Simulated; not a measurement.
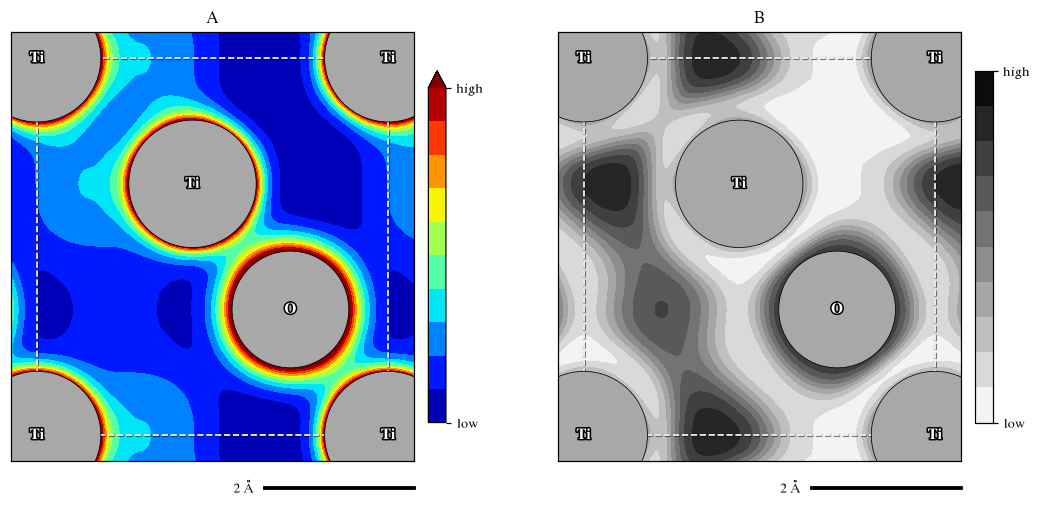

Ti$_{2}$O: 2 fields on the (110) plane of the conventional cell, with unlabelled colour scales. Grey discs cover the atomic cores.

Space group P-3m1; not relaxed (largest force 1.1 eV/Å); computed pressure about 9 GPa in this cell; computed without spin polarisation.

Theory: DFT r2SCAN, scalar-relativistic, plane waves, PAW.

### The panels show electron localisation function and valence pseudo-density in some order. Assign them.

Panel A: valence pseudo-density. Panel B: electron localisation function. From the grid: Ti–O (2.14 Å): ρ is about 0.43 e/Å³ halfway; the ELF peaks at about 0.80 in the valence shell of O, 0.6 Å from its nucleus, and is about 0.10 at the midpoint (no shared electron pair shows on this line). Ti–Ti (2.68 Å): ρ is about 0.27 e/Å³ halfway; the ELF is about 0.20 at the midpoint (no localised pair shows between them).

The r2SCAN single point behind this (3 atoms in its input) took 87 s (wall time) on one thread of Intel Xeon at 2.5 GHz (Skylake/Cascade Lake), with a peak memory of 0.66 GiB. The host was shared, and the program was a development build.
